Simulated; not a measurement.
# Band-structure calculation, with input and output: WN2 (part 1 of 2)

- system: WN2 (slab, 15 atoms in the cell)
- method: DFT PBEsol, scalar-relativistic, plane waves, PAW, no spin polarisation

The structure derives from an entry of the Crystallography Open Database. It belongs to a series of runs on one base structure; here: bands of the relaxed slab. Figures and captions count atoms from 1; the log counts them from 0 in places.

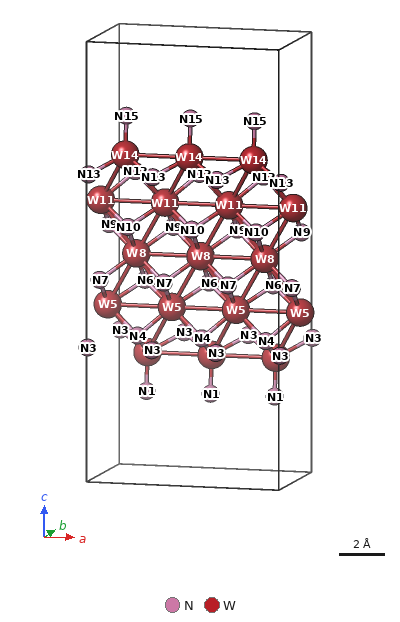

**Figure 1.** The structure as given in the input (ball-and-stick view of the 3 × 1 repeat of the cell, with the vacuum cut short, seen slightly off an axis; atoms are numbered from 1 in the order of the input). An atom can appear more than once, as a periodic image.

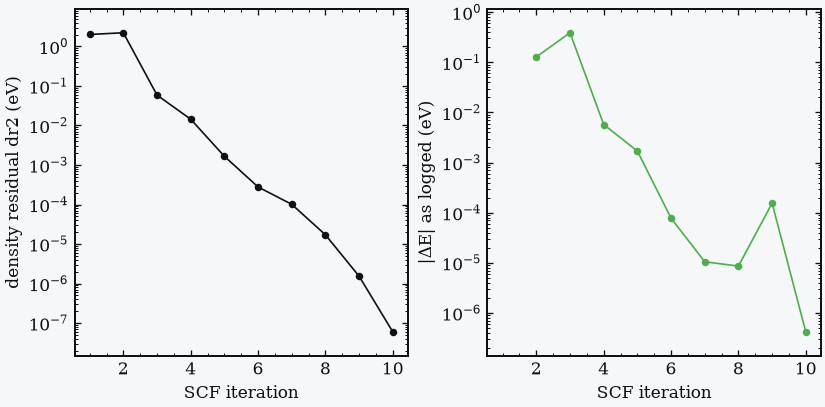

**Figure 2.** Convergence of the self-consistent field: density residual dr2 and size of the energy change against the SCF iteration. The residual falls almost steadily, with no more than small rises.

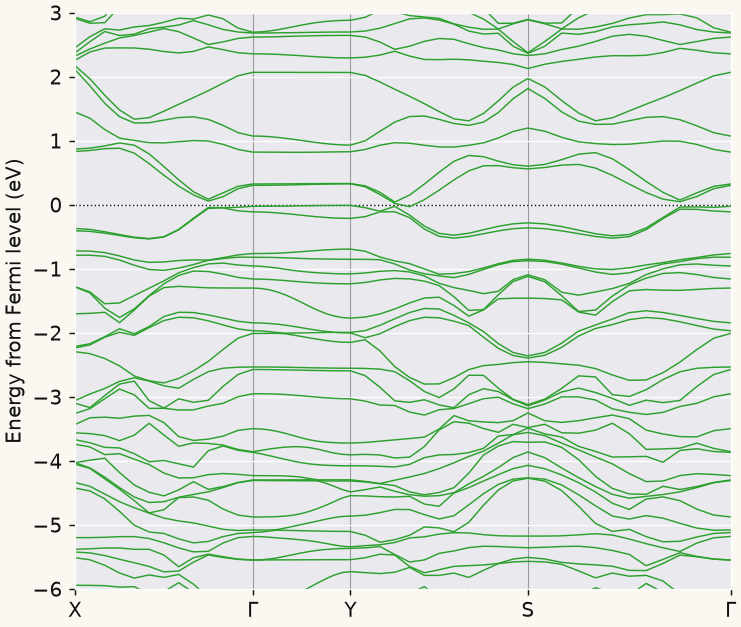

**Figure 3.** Band structure along X–Γ–Y–S–Γ, with energies from the Fermi level.

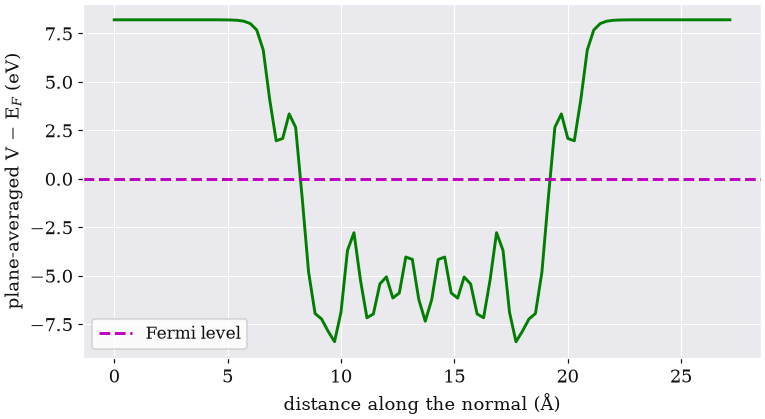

**Figure 4.** Plane average of the electrostatic potential energy of an electron across the cell, from the Fermi level. The vacuum level lies 8.20 eV above the Fermi level.

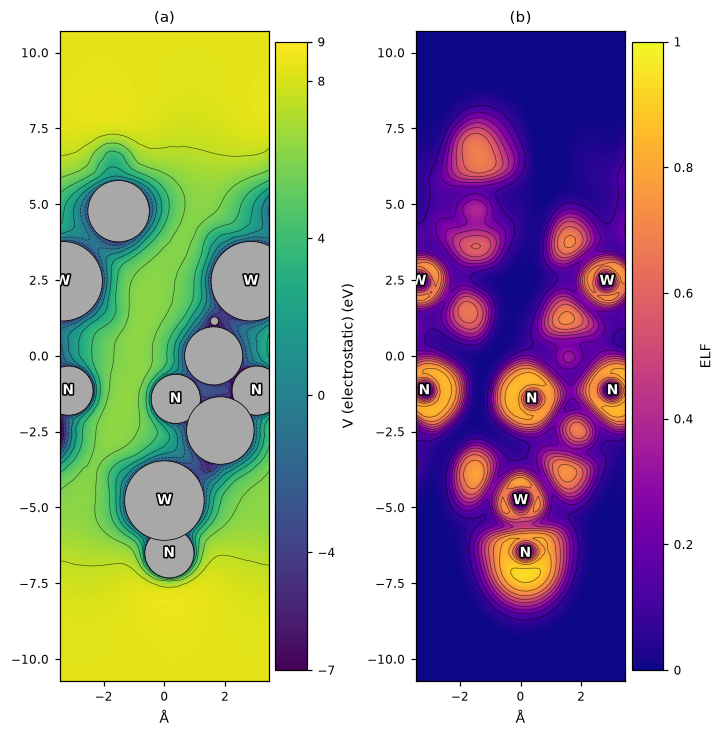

**Figure 5.** (a) electrostatic potential energy of an electron; (b) ELF on the (110) plane of the calculation cell, a cut from vacuum to vacuum. Grey discs, where drawn, cover atomic cores. W–N (1.75 Å): the ELF is about 0.45 at the midpoint. The strong features right at W lie inside the PAW spheres (semicore, d or f shells) and say nothing about bonding. Core electrons are frozen (PAW), so the fields are smoothed inside the atomic spheres.

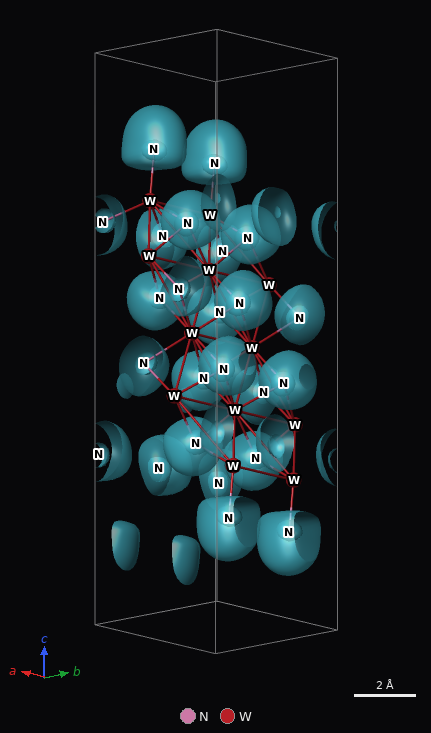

**Figure 6.** Isosurface of the ELF at 0.65 (cyan), seen at an oblique angle. Core shells and regions of very low density are left out. Sticks mark near contacts. Profiles from the grid: W–N (1.75 Å): the ELF is about 0.45 at the midpoint. W–W (2.94 Å): the ELF is about 0.25 at the midpoint; no localised pair between them.

These pictures come from the run below.

Input
```yaml
crystal:
  lattice:
    - [2.9919865448, 0.0, 0.0]
    - [0.0, 5.4371901715, 0.0]
    - [0.0, 0.0, 27.444471986]
  atoms:
    - { symbol: "N", position: [0.5, -0.1475758018, 0.2627656311] }
    - { symbol: W, position: [0.5, 0.8871592725, 0.3261206036] }
    - { symbol: "N", position: [0.0, 1.0296313374, 0.3570595203] }
    - { symbol: "N", position: [0.5, 0.5782835204, 0.3628478628] }
    - { symbol: W, position: [0.0, 0.6513233429, 0.4102983283] }
    - { symbol: "N", position: [0.5, 0.8082989798, 0.4483170902] }
    - { symbol: "N", position: [0.0, 0.3999262462, 0.4581995792] }
    - { symbol: W, position: [0.5, 0.5458773931, 0.5000105774] }
    - { symbol: "N", position: [0.0, 0.6917765369, 0.541818407] }
    - { symbol: "N", position: [0.5, 0.2833166287, 0.5516923984] }
    - { symbol: W, position: [0.0, 0.4402753931, 0.589700049] }
    - { symbol: "N", position: [0.5, 0.5132489859, 0.6371595569] }
    - { symbol: "N", position: [0.0, 0.0619179071, 0.6429175454] }
    - { symbol: W, position: [0.5, 0.2043329993, 0.6738676963] }
    - { symbol: "N", position: [0.5, 1.2389820591, 0.7372251542] }
basis:
  ecutwfc: 420
kpoints:
  mp_grid: { grid: [12, 7, 1] }
  band_path:
    path: [[0.5, 0, 0], [0, 0, 0], [0, 0.5, 0], [0.5, 0.5, 0], [0, 0, 0]]
    npoints: 12
hamiltonian:
  xc: pbesol
scf:
  occupations: { method: gaussian, width: 0.05 }
  n_extra_bands: 36
output:
  forces: true
  eigenvalues: true
  populations: true
  fatbands: true
  write_density: true
  write_potential: true
  elf: true
  volumetric_format: npy
efield:
  axis: 3
  dipole_correction: true
  ramp_width: 0.04
```

Command:
```bash
dft run input.yaml --threads 4 --pin off --max-ram 9216MiB --backend cpu --events-out ev --progress --plain --runs-dir out
```

What the program printed
```
scf.n_extra_bands = 36 over 60 filled bands (N_el = 120.0): the run solves 96 bands
Engine: dft, aarch64-unknown-linux-gnu
Pseudopotentials: kind: paw
Pseudopotential: N, paw, valence charge 5, recommended cutoff 420 eV (normal), N.paw
Pseudopotential: W, paw, valence charge 14, recommended cutoff 420 eV (normal), W.paw
Functional definition: PBEsol
  exchange = pbesol_x
  correlation = pbesol_c
Crystal: 15 atoms, lattice volume = 446.467 Å³
Basis set: ecut = 420 eV, 8645 PW (Γ), exchange–correlation on 40×80×384 points (8 copies of the dense FFT grid, shifted against one another)
Bands: 96, of which v1, the nominal top of the filled ones, is band 60 counted from 1 (59 counted from 0)
Symmetry: 2 space group operations
Space group: Pm (ITA 6), of the structure as read, at distance tolerance 7.6e-5 Å
k-points: 28 of 84 (time reversal used)
Non-local potential: N, projectors of the file, l = 0: 2, l = 1: 2, l = 2: 1
Non-local potential: W, projectors of the file, l = 0: 3, l = 1: 2, l = 2: 2, l = 3: 1
PAW form: soft (Blöchl's): semilocal exchange-correlation on the pseudo side does not see the compensation charge
PAW frozen core: N, regenerated for the run's functional, and the local potential with it (the file was generated under x = pbe(κ = 0.804, μ = 0.2195149727645171), c = pbe(β = 0.06672455060314922))
PAW frozen core: W, regenerated for the run's functional, and the local potential with it (the file was generated under x = pbe(κ = 0.804, μ = 0.2195149727645171), c = pbe(β = 0.06672455060314922))
PAW one-centre angular grid: N, 110 points (default); XC on 64 Gauss nodes
PAW one-centre angular grid: W, 590 points (default); XC on 64 Gauss nodes
Initial density: superposition of atomic densities (neutral atoms: chi_scale 0, normalization atom), corrected by the library's trained network
Initial wavefunctions: pseudopotential atomic-orbital guess
Functional: x = pbesol(κ = 0.804, μ = 0.12345679012345678), c = pbesol(β = 0.046)
```

Run time: the PBEsol single point behind this (15 atoms in its input) took 2.8 min of wall time on 4 threads of Arm Neoverse V1, with a peak memory of 2.2 GiB. The host was shared, so the time is rough. The program was a development build.
